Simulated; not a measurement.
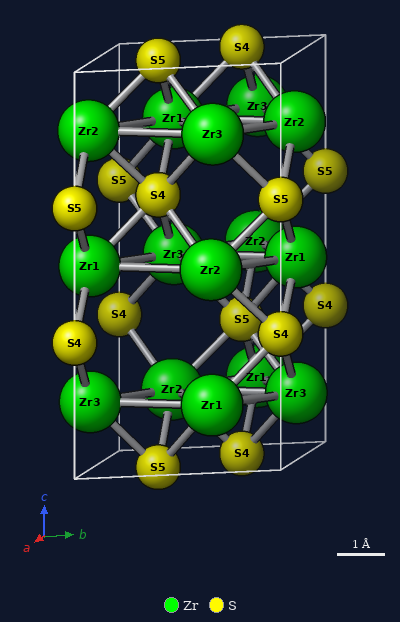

**Figure 1.** The structure (ball-and-stick view of the cell 3 times as large as that of the calculation, set on its symmetry axes, seen slightly off an axis; atoms are numbered from 1 in the order of the input). An atom can appear more than once, as a periodic image.

**Zr₃S₂: a failed or faulty run and its cure**

System: Zr₃S₂ (R32, 5 atoms in the cell).
Method of run A: DFT, PBE, plane waves, PAW, no spin polarisation.

The structure derives from a Materials Project entry. Some settings of this run were made unusual or wrong on purpose. Text and figures count atoms from 1; the logs count them from 0 in places.

### Input file, run A
```yaml
crystal:
  lattice:
    - [2.31616947, 1.33724107, 2.92351434]
    - [-2.31616947, 1.33724107, 2.92351434]
    - [0.0, -2.67448213, 2.92351434]
  atoms:
    - { symbol: Zr, position: [0.1621066357, 0.8378933643, 0.5] }
    - { symbol: Zr, position: [0.5, 0.1621066357, 0.8378933643] }
    - { symbol: Zr, position: [0.8378933643, 0.5, 0.1621066357] }
    - { symbol: S, position: [0.3347765468, 0.3347765468, 0.3347765468] }
    - { symbol: S, position: [0.6652234532, 0.6652234532, 0.6652234532] }
basis:
  ecutwfc: 420
kpoints:
  mp_grid: { grid: [12, 12, 12] }
hamiltonian:
  xc: pbe
scf:
  occupations: { method: gaussian, width: 0.15 }
  max_iter: 100
output:
  forces: true
  eigenvalues: true
  stress: true
```

Launched with:
```bash
dft run input.yaml --threads 2 --pin off --max-ram 5120MiB --backend cpu --events-out ev --progress --plain --runs-dir out
```

Hardware: 2 threads of Arm Neoverse V1, 24 GiB of memory available, shared host.

### Output, shortened to warnings, some set-up lines, iterations and results (run A)
```
Basis set: ecut = 420 eV, 1077 PW (Γ), exchange–correlation on 54×54×54 points (8 copies of the dense FFT grid, shifted against one another)
Symmetry: 6 space group operations
k-points: 189 of 1728 (time reversal used)
Initial density: superposition of atomic densities (neutral atoms: chi_scale 0, normalization atom), corrected by the library's trained network
[...]
SCF iter   1: F=—  HF=-14339.200777 eV  |F-HF|=—  |Δ(HF+E_count)|=         —  Δρ=1.96e-2  dr2=2.54e-1  ethr=1.77e-3  ⟨swp⟩=6.0  Hψ=26731  notcnv=0
SCF iter   2: F=—  HF=-14339.140479 eV  |F-HF|=—  |Δ(HF+E_count)|=   6.03e-2  Δρ=1.19e-2  dr2=1.02e-1  ethr=5.30e-4  ⟨swp⟩=1.0  Hψ=6993  notcnv=0
SCF iter   3: F=—  HF=-14339.112292 eV  |F-HF|=—  |Δ(HF+E_count)|=   2.82e-2  Δρ=1.80e-3  dr2=2.96e-3  ethr=2.12e-4  ⟨swp⟩=2.6  Hψ=8849  notcnv=0
SCF iter   4: F=—  HF=-14339.111417 eV  |F-HF|=—  |Δ(HF+E_count)|=   8.75e-4  Δρ=3.94e-4  dr2=5.29e-5  ethr=6.17e-6  ⟨swp⟩=2.3  Hψ=8188  notcnv=0
SCF iter   5: F=—  HF=-14339.111558 eV  |F-HF|=—  |Δ(HF+E_count)|=   1.40e-4  Δρ=9.88e-5  dr2=7.20e-6  ethr=1.10e-7  ⟨swp⟩=2.2  Hψ=8815  notcnv=0  defer=22
SCF iter   6: F=—  HF=-14339.111556 eV  |F-HF|=—  |Δ(HF+E_count)|=   1.75e-6  Δρ=1.88e-5  dr2=1.15e-7  ethr=1.50e-8  ⟨swp⟩=2.1  Hψ=7743  notcnv=0  defer=22
SCF iter   7: F=-14339.111556 eV  HF=-14339.111556 eV  |F-HF|=1.98e-10  |Δ(HF+E_count)|=   2.00e-8  Δρ=2.65e-6  dr2=2.24e-9  ethr=2.08e-10  ⟨swp⟩=6.8  Hψ=23943  notcnv=0
SCF 1 converged in 7 iterations: F = -14339.111556 eV  dr2 = 2.24e-9
SCF converged after 7 iterations
Free energy (F): -14339.111556 eV
Harris-Foulkes:  -14339.111556 eV  (|F-HF|=1.98e-10)
Internal energy: -14339.088082 eV  (E = F + TS)
E sigma→0 (E₀):  -14339.099819 eV
Entropy (-TS):   -0.023474 eV (-4.695 meV/atom)
Fermi energy:    25.290305 eV
--- Per-component energies (eV) ---
  E_band       = 295.954419
  E_kinetic    = 1363.328221
  E_local      = -1250.103454  (includes V_loc(G=0)·N_el)
  E_nonlocal   = 307.656737
  E_hartree    = 473.318935
  E_xc         = -726.175250
  E_vxc        = -810.863419  (∫ρ·V_xc dr)
  E_paw        = -10071.920050  (= ΣΔE_a)
  E_vpaw       = -260.701698  (= ΣTr[D̂ρ^β])
  E_aug_tail   = 0.000078  (compensation charges beyond the density's cutoff)
  E_ewald      = -4435.193299
  E_smearing   = -0.023474  (= −TS)
  E_closure    = 0.000000  (closes the sum)
  Σ components = -14339.111556   (vs F -14339.111556, Δ=0.00e0)
--- Forces (eV/Å), atoms counted from 1 ---
  atom   1  Zr    -4.71006472     0.00000000    -0.00000000
  atom   2  Zr     2.35503236    -4.07903570     0.00000000
  atom   3  Zr     2.35503236     4.07903570    -0.00000000
  atom   4  S      0.00000000     0.00000000     0.51858692
  atom   5  S      0.00000000    -0.00000000    -0.51858692
  max |Σ_I F_I| component: 5.18e-16 eV/Å
--- Stress (GPa, compression-positive) ---
      238.323506      -0.000000       0.000000
       -0.000000     238.323506       0.000000
        0.000000       0.000000     269.583463
  P = ⅓ Tr σ = 248.7435 GPa (2487.435 kbar)
```

Q: What went wrong, and how is the input to be mended?

A: A setting was made wrong on purpose: a lattice far too small (`crystal.lattice`). The atoms are squeezed together and the pressure is enormous. The program still converged; that alone doesn't make its numbers results for the intended system.

A run of the same system that converges differs from this input as follows (lines with − go, lines with + come):
```diff
-    - [2.31616947, 1.33724107, 2.92351434]
-    - [-2.31616947, 1.33724107, 2.92351434]
-    - [0.0, -2.67448213, 2.92351434]
+    - [2.7504512434, 1.5879737658, 3.3063555001]
+    - [-2.7504512434, 1.5879737658, 3.3063555001]
+    - [0.0, -3.1759475315, 3.3063555001]
-  max_iter: 100
```

### Output, shortened to warnings, some set-up lines, iterations and results (run B)
```
Basis set: ecut = 420 eV, 1673 PW (Γ), exchange–correlation on 64×64×64 points (8 copies of the dense FFT grid, shifted against one another)
Symmetry: 6 space group operations
k-points: 189 of 1728 (time reversal used)
Initial density: superposition of atomic densities (neutral atoms: chi_scale 0, normalization atom), corrected by the library's trained network
[...]
SCF iter   1: F=—  HF=-14360.110132 eV  |F-HF|=—  |Δ(HF+E_count)|=         —  Δρ=7.00e-3  dr2=4.49e-2  ethr=1.77e-3  ⟨swp⟩=5.3  Hψ=23306  notcnv=0
SCF iter   2: F=—  HF=-14360.101188 eV  |F-HF|=—  |Δ(HF+E_count)|=   8.94e-3  Δρ=3.99e-3  dr2=1.37e-2  ethr=9.35e-5  ⟨swp⟩=1.0  Hψ=7012  notcnv=0
SCF iter   3: F=—  HF=-14360.100680 eV  |F-HF|=—  |Δ(HF+E_count)|=   5.08e-4  Δρ=7.56e-4  dr2=5.26e-4  ethr=2.85e-5  ⟨swp⟩=2.0  Hψ=7752  notcnv=0
SCF iter   4: F=—  HF=-14360.100717 eV  |F-HF|=—  |Δ(HF+E_count)|=   3.68e-5  Δρ=1.70e-4  dr2=3.10e-5  ethr=1.10e-6  ⟨swp⟩=2.7  Hψ=9296  notcnv=0
SCF iter   5: F=—  HF=-14360.100678 eV  |F-HF|=—  |Δ(HF+E_count)|=   3.93e-5  Δρ=3.48e-5  dr2=1.46e-6  ethr=6.46e-8  ⟨swp⟩=2.0  Hψ=7405  notcnv=0
SCF iter   6: F=—  HF=-14360.100677 eV  |F-HF|=—  |Δ(HF+E_count)|=   1.70e-7  Δρ=8.12e-6  dr2=1.09e-7  ethr=3.04e-9  ⟨swp⟩=2.3  Hψ=8492  notcnv=0
SCF iter   7: F=-14360.100677 eV  HF=-14360.100677 eV  |F-HF|=1.86e-9  |Δ(HF+E_count)|=   2.21e-8  Δρ=2.02e-6  dr2=4.80e-9  ethr=2.08e-10  ⟨swp⟩=4.3  Hψ=17852  notcnv=0
SCF 1 converged in 7 iterations: F = -14360.100677 eV  dr2 = 4.80e-9
SCF converged after 7 iterations
Free energy (F): -14360.100677 eV
Harris-Foulkes:  -14360.100677 eV  (|F-HF|=1.86e-9)
Internal energy: -14360.074347 eV  (E = F + TS)
E sigma→0 (E₀):  -14360.087512 eV
Entropy (-TS):   -0.026331 eV (-5.266 meV/atom)
Fermi energy:    15.380024 eV
--- Per-component energies (eV) ---
  E_band       = -168.785716
  E_kinetic    = 1246.167990
  E_local      = -2008.009884  (includes V_loc(G=0)·N_el)
  E_nonlocal   = 296.592159
  E_hartree    = 656.747325
  E_xc         = -691.612412
  E_vxc        = -764.631906  (∫ρ·V_xc dr)
  E_paw        = -10064.141626  (= ΣΔE_a)
  E_vpaw       = -252.400589  (= ΣTr[D̂ρ^β])
  E_aug_tail   = 0.000077  (compensation charges beyond the density's cutoff)
  E_ewald      = -3795.817976
  E_smearing   = -0.026331  (= −TS)
  E_closure    = -0.000000  (closes the sum)
  Σ components = -14360.100677   (vs F -14360.100677, Δ=0.00e0)
--- Forces (eV/Å), atoms counted from 1 ---
  atom   1  Zr    -0.54340237    -0.00000000     0.00000000
  atom   2  Zr     0.27170118    -0.47060025     0.00000000
  atom   3  Zr     0.27170118     0.47060025    -0.00000000
  atom   4  S      0.00000000     0.00000000     0.06963998
  atom   5  S     -0.00000000    -0.00000000    -0.06963998
  max |Σ_I F_I| component: 8.33e-17 eV/Å
--- Stress (GPa, compression-positive) ---
       24.746063       0.000000       0.000000
        0.000000      24.746063       0.000000
        0.000000       0.000000      27.127447
  P = ⅓ Tr σ = 25.5399 GPa (255.399 kbar)
```

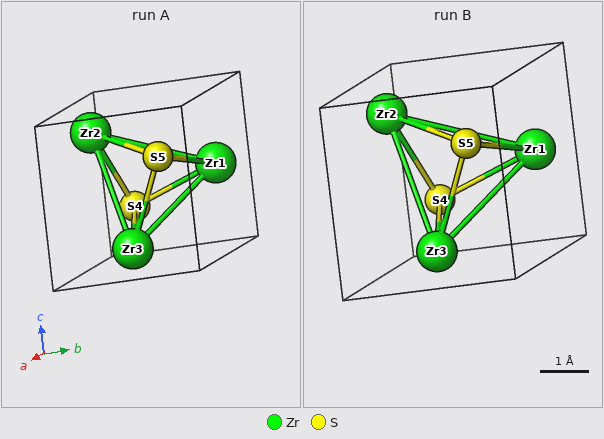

**Figure 2.** The two input geometries at one scale (ball-and-stick view of the cell of the calculation, seen slightly off an axis). The atoms keep their places relative to the cell (all moves are under 0.005 Å). Cell: a = b = c 3.962 → 4.585 Å (+15.7 %), α 71.5° → 73.7°, β 71.5° → 73.7°, γ 71.5° → 73.7°. Volume +59.5 %. Among the contacts that change: Zr1–Zr2 2.711 → 3.219 Å, Zr1–S4 2.133 → 2.478 Å.

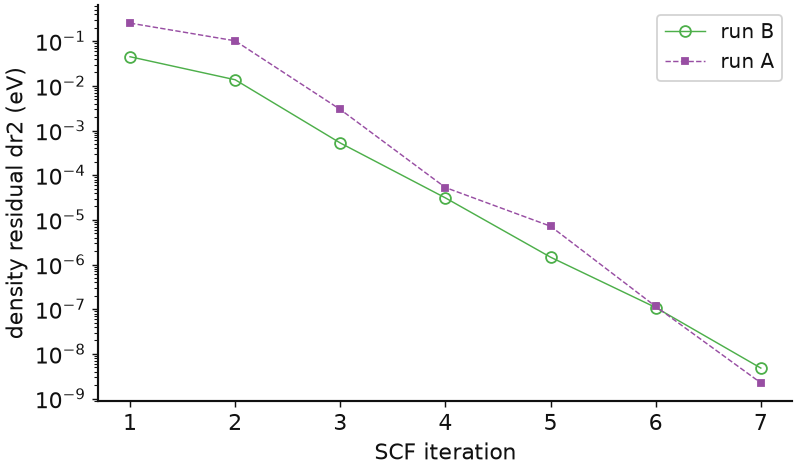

**Figure 3.** Convergence of the two runs: density residual dr2 against the SCF iteration. Run B takes 7 iterations in all, and run A takes 7.

### The two runs side by side

```tsv
quantity	run A	run B
outcome	converged	converged
free energy per atom (eV)	−2867.8223	−2872.0201
energy per atom, smearing taken to zero (eV)	−2867.8200	−2872.0175
gap on the mesh (eV)	0.00	0.00
pressure (GPa)	248.74	25.54
volume per atom (Å³)	10.87	17.33
largest force (eV/Å)	4.710	0.543
SCF iterations	7	7
irreducible k-points	189	189
plane waves at Γ	1077	1673
wall time (shared host)	15 s	20 s
```

With the same functional and potentials, run B lies 4197.8 meV per atom lower. The pressure goes from 248.74 to 25.54 GPa. The largest force goes from 4.710 to 0.543 eV/Å. The volume per atom goes from 10.87 to 17.33 Å³. The number of SCF iterations is the same. The plane waves at Γ go from 1077 to 1673.

Notes on run B: The cell is under a pressure of 26 GPa at this level, so it is not at its volume of zero pressure.
